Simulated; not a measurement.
Single-point calculation of Bi₂Te₂S

System: Bi₂Te₂S (R-3m, 5 atoms in the cell).
Method: DFT PBEsol, scalar-relativistic, plane waves, PAW, no spin polarisation.

The structure derives from an entry of the Crystallography Open Database.

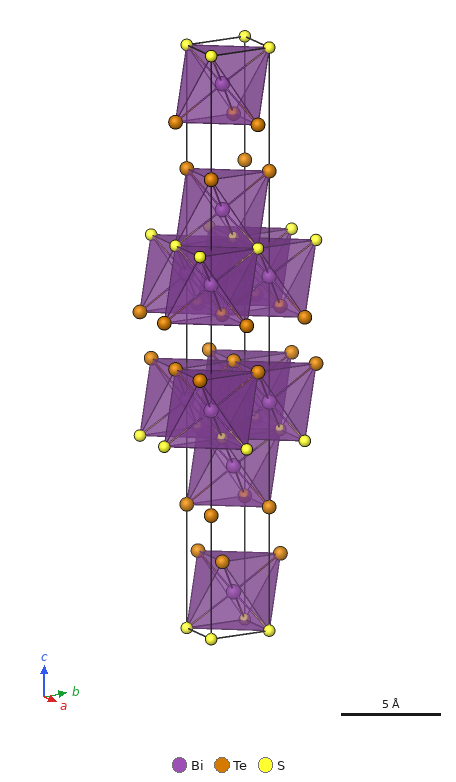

**Figure 1.** The structure as given in the input (polyhedral view of the cell 3 times as large as that of the calculation, set on its symmetry axes, seen slightly off an axis; polyhedra are completed across the faces of the cell).

Input file:
```yaml
crystal:
  lattice:
    - [2.1585286504, 1.2462270973, 10.0041877458]
    - [-2.1585286504, 1.2462270973, 10.0041877458]
    - [0.0, -2.4924541947, 10.0041877458]
  atoms:
    - { symbol: Bi, position: [0.608, 0.608, 0.608] }
    - { symbol: Bi, position: [0.392, 0.392, 0.392] }
    - { symbol: Te, position: [0.212, 0.212, 0.212] }
    - { symbol: Te, position: [0.788, 0.788, 0.788] }
    - { symbol: S, position: [0.0, 0.0, 0.0] }
basis:
  ecutwfc: 420
kpoints:
  mp_grid: { grid: [9, 9, 9] }
hamiltonian:
  xc: pbesol
scf:
  occupations: { method: gaussian, width: 0.03 }
output:
  forces: true
  stress: true
  eigenvalues: true
```

Output:
```
basis.fft_grid_basis auto: the FFT boxes are laid along the combinations [[1, 0, -1], [0, 1, -1], [0, 0, 1]] of the cell's own vectors, 4.317, 4.317 and 10.310 Å long. The dense box has 30×30×72 points. Along the cell's own vectors, as sized, it would have 72×72×72, 5.76 times as many. Of the 12 symmetry operations that the crystal satisfies within crystal.symmetry.tolerance (time reversal apart; of a slab, those that keep its plane) the dense box along the cell's own vectors carries 12, and the one as laid loses 8 of those. basis.fft_grid_basis: typed keeps the cell's own vectors: state it where this run's energies or levels are differenced outside the engine with another run's, or held beside a run that keeps those vectors.
Engine: dft, aarch64-unknown-linux-gnu
Pseudopotentials: kind: paw
Pseudopotential: Bi, paw, valence charge 15, recommended cutoff 420 eV (normal), Bi.paw
Pseudopotential: Te, paw, valence charge 16, recommended cutoff 420 eV (normal), Te.paw
Pseudopotential: S, paw, valence charge 6, recommended cutoff 420 eV (normal), S.paw
Functional definition: PBEsol
  exchange = pbesol_x
  correlation = pbesol_c
Crystal: 5 atoms, lattice volume = 161.469 Å³
Basis set: ecut = 420 eV, 3153 PW (Γ), FFT grids on a1−a3, a2−a3, a3, exchange–correlation on 60×60×144 points (8 copies of the dense FFT grid, shifted against one another)
Bands: 41, of which v1, the nominal top of the filled ones, is band 34 counted from 1 (33 counted from 0)
Symmetry: 12 space group operations
Space group: R-3m (ITA 166), of the structure as read, at distance tolerance 5.4e-5 Å
k-points: 85 of 729
Non-local potential: Bi, projectors of the file, l = 0: 2, l = 1: 2, l = 2: 2, l = 3: 2
Non-local potential: Te, projectors of the file, l = 0: 2, l = 1: 2, l = 2: 2, l = 3: 2
Non-local potential: S, projectors of the file, l = 0: 2, l = 1: 2, l = 2: 2
PAW form: soft (Blöchl's): semilocal exchange-correlation on the pseudo side does not see the compensation charge
PAW frozen core: Bi, regenerated for the run's functional, and the local potential with it (the file was generated under x = pbe(κ = 0.804, μ = 0.2195149727645171), c = pbe(β = 0.06672455060314922))
PAW frozen core: Te, regenerated for the run's functional, and the local potential with it (the file was generated under x = pbe(κ = 0.804, μ = 0.2195149727645171), c = pbe(β = 0.06672455060314922))
PAW frozen core: S, regenerated for the run's functional, and the local potential with it (the file was generated under x = pbe(κ = 0.804, μ = 0.2195149727645171), c = pbe(β = 0.06672455060314922))
PAW one-centre angular grid: Bi, 590 points (default); XC on 64 Gauss nodes
PAW one-centre angular grid: Te, 590 points (default); XC on 64 Gauss nodes
PAW one-centre angular grid: S, 110 points (default); XC on 64 Gauss nodes
Initial density: superposition of atomic densities (neutral atoms: chi_scale 0, normalization atom), corrected by the library's trained network
Initial wavefunctions: pseudopotential atomic-orbital guess
Functional: x = pbesol(κ = 0.804, μ = 0.12345679012345678), c = pbesol(β = 0.046)
SCF iter   1: F=—  HF=-39173.221116 eV  |F-HF|=—  |Δ(HF+E_count)|=         —  Δρ=2.62e-3  dr2=2.31e-2  ethr=1.77e-3  ⟨swp⟩=9.3  Hψ=15640  notcnv=0
preconditioner: auto → Resta (q_TF=auto, 2.362 Å⁻¹)  ε∞=4.6  [insulator: Δε(μ)=0.144 eV  Ē_g=8.111 eV  σ=0.030 eV  W_gap=1.00  n_scr=36 (ndim 8)  ℏωp=15.5 eV  f_vac=0.009  D(μ)=0.00/eV (n_scr^D=0)  ε∞_Penn≈4.6]
SCF iter   2: F=—  HF=-39173.213477 eV  |F-HF|=—  |Δ(HF+E_count)|=   7.64e-3  Δρ=1.44e-3  dr2=5.80e-3  ethr=3.40e-5  ⟨swp⟩=2.3  Hψ=6280  notcnv=0  defer=92
SCF iter   3: F=—  HF=-39173.212370 eV  |F-HF|=—  |Δ(HF+E_count)|=   1.11e-3  Δρ=3.84e-4  dr2=3.10e-4  ethr=8.53e-6  ⟨swp⟩=2.8  Hψ=6080  notcnv=0  defer=26
automatic band count: iteration 3 solves 40 bands in place of 41: the levels show a gap, and the empty bands left out lie too high to hold charge; the band table lists the bands solved (type scf.n_extra_bands for more)
SCF iter   4: F=—  HF=-39173.212279 eV  |F-HF|=—  |Δ(HF+E_count)|=   9.06e-5  Δρ=1.51e-4  dr2=5.97e-5  ethr=4.56e-7  ⟨swp⟩=2.1  Hψ=5096  notcnv=0  defer=26
SCF iter   5: F=—  HF=-39173.212283 eV  |F-HF|=—  |Δ(HF+E_count)|=   4.41e-6  Δρ=2.96e-5  dr2=1.70e-6  ethr=8.77e-8  ⟨swp⟩=2.0  Hψ=5406  notcnv=0  defer=26
SCF iter   6: F=—  HF=-39173.212284 eV  |F-HF|=—  |Δ(HF+E_count)|=   3.70e-7  Δρ=5.69e-6  dr2=1.02e-7  ethr=2.51e-9  ⟨swp⟩=2.7  Hψ=5955  notcnv=0  defer=26
SCF iter   7: F=-39173.212284 eV  HF=-39173.212284 eV  |F-HF|=2.32e-9  |Δ(HF+E_count)|=   6.93e-8  Δρ=2.02e-6  dr2=9.46e-9  ethr=1.47e-10  ⟨swp⟩=7.8  Hψ=14347  notcnv=0
SCF 1 converged in 7 iterations: F = -39173.212284 eV  dr2 = 9.46e-9
  greatest PAW one-centre occupation: 0.998 electrons in one spin orbital (limit 2), on the Te atom at site 3 (counted from 0), in its partial waves of l = 2
SCF converged after 7 iterations
Free energy (F): -39173.212284 eV
Harris-Foulkes:  -39173.212284 eV  (|F-HF|=2.32e-9)
Internal energy: -39173.212284 eV  (E = F + TS)
E sigma→0 (E₀):  -39173.212284 eV
Entropy (-TS):   -0.000000 eV (-0.000 meV/atom)
Fermi energy:    8.349683 eV
--- Per-component energies (eV) ---
  E_band       = -781.198547
  E_kinetic    = 1065.571613
  E_local      = -5901.725024  (includes V_loc(G=0)·N_el)
  E_nonlocal   = 539.595276
  E_hartree    = 2718.148733
  E_xc         = -641.760980
  E_vxc        = -581.471508  (∫ρ·V_xc dr)
  E_paw        = -30771.632599  (= ΣΔE_a)
  E_vpaw       = -1339.468516  (= ΣTr[D̂ρ^β])
  E_aug_tail   = -0.001293  (compensation charges beyond the density's cutoff)
  E_ewald      = -6182.399093
  E_core_change = 0.991084  (= ΣΔE_core)
  E_smearing   = -0.000000  (= −TS)
  E_closure    = -0.000000  (closes the sum)
  Σ components = -39173.212284   (vs F -39173.212284, Δ=0.00e0)
--- Forces (eV/Å), atoms counted from 1 ---
  atom   1  Bi     0.00000000     0.00000000    -0.39805953
  atom   2  Bi    -0.00000000    -0.00000000     0.39805953
  atom   3  Te     0.00000000    -0.00000000     0.74315082
  atom   4  Te    -0.00000000     0.00000000    -0.74315082
  atom   5  S     -0.00000000    -0.00000000    -0.00000000
  max |Σ_I F_I| component: 1.11e-16 eV/Å
--- Stress (GPa, compression-positive) ---
       -3.477900       0.000000      -0.000000
        0.000000      -3.477900       0.000000
       -0.000000       0.000000      -4.351091
  P = ⅓ Tr σ = -3.7690 GPa (-37.690 kbar)
--- Band table (eV; the first three rows and the last of 85) ---
  k-point 0: bands = ["-28.1994", "-28.1982", "-28.1974", "-28.1974", "-28.1919", "-28.1919", "-28.1777", "-28.1777", "-28.1774", "-28.1774", "-14.7794", "-14.7794", "-14.7775", "-14.7775", "-14.7730", "-14.7715", "-14.7680", "-14.7680", "-14.7624", "-14.7624", "-5.3219", "-4.0346", "-3.4512", "-0.5909", "-0.5098", "5.8387", "5.9807", "5.9807", "6.2800", "7.0740", "7.0740", "7.6285", "7.6285", "8.2675", "8.4319", "9.1970", "9.1970", "10.4294", "10.6694", "10.6694"]
  k-point 1: bands = ["-28.1994", "-28.1982", "-28.1974", "-28.1972", "-28.1920", "-28.1919", "-28.1778", "-28.1776", "-28.1773", "-28.1772", "-14.7801", "-14.7778", "-14.7775", "-14.7757", "-14.7722", "-14.7712", "-14.7686", "-14.7685", "-14.7634", "-14.7623", "-5.2232", "-3.9441", "-3.3805", "-0.7190", "-0.5453", "5.2412", "5.7514", "5.7896", "6.2738", "6.8684", "7.1464", "7.2649", "7.3730", "7.5331", "9.3039", "9.6442", "10.0218", "10.3266", "10.5604", "10.5762"]
  k-point 2: bands = ["-28.1995", "-28.1983", "-28.1976", "-28.1966", "-28.1923", "-28.1917", "-28.1779", "-28.1773", "-28.1772", "-28.1767", "-14.7825", "-14.7790", "-14.7737", "-14.7728", "-14.7710", "-14.7703", "-14.7696", "-14.7664", "-14.7647", "-14.7623", "-4.9379", "-3.6913", "-3.1829", "-1.0850", "-0.6982", "4.6320", "4.9783", "5.4119", "5.4265", "6.4981", "6.6367", "7.2754", "7.2959", "7.5998", "9.2595", "10.0471", "10.1959", "10.5307", "10.7045", "11.5554"]
  k-point 84: bands = ["-28.1994", "-28.1982", "-28.1974", "-28.1972", "-28.1920", "-28.1919", "-28.1778", "-28.1776", "-28.1773", "-28.1772", "-14.7801", "-14.7778", "-14.7775", "-14.7757", "-14.7721", "-14.7712", "-14.7686", "-14.7685", "-14.7634", "-14.7623", "-5.1827", "-4.2118", "-2.9572", "-1.3795", "-0.0611", "5.3991", "5.6455", "5.8075", "6.0927", "6.7027", "6.8933", "7.5602", "7.5680", "7.8698", "9.0952", "9.4594", "9.5040", "10.5455", "10.6332", "10.9432"]
```

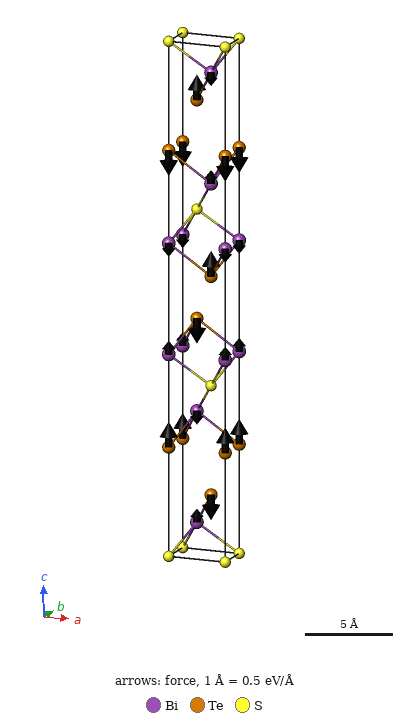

**Figure 2.** Forces on the atoms as black arrows (ball-and-stick view of the cell 3 times as large as that of the calculation, set on its symmetry axes, seen slightly off an axis). The largest act on Te3, Te4 (0.74 eV/Å); Bi1, Bi2 (0.40 eV/Å). Atoms are counted from 1 in the order of the input and aren't labelled in the picture. The geometry is not a stationary point of this energy.

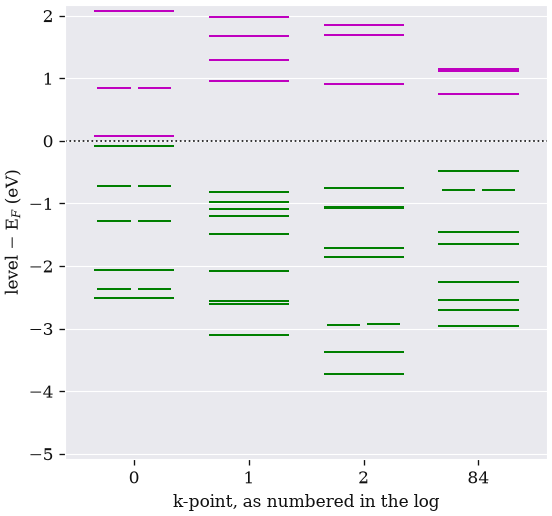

**Figure 3.** Kohn–Sham levels near the Fermi level (dotted) at the few k-points that the log prints; levels within 0.02 eV of each other stand side by side. Among these points the highest filled and lowest empty levels are 0.16 eV apart, which is the gap on the mesh.

Results in brief:

- outcome: converged
- space group (tolerance 0.01 Å): R-3m (166)
- electrons treated: 68
- free energy: −39173.2123 eV
- Fermi energy: 8.350 eV
- gap on the k-point mesh: 0.16 eV
- pressure: −3.77 GPa
- largest force (length of the vector): 0.743 eV/Å
- hardware: 1 thread of an Arm (aarch64) CPU, shared host
- wall time: 29 s
- peak memory: 0.65 GiB

Spin–orbit coupling is left out, which matters for Bi.
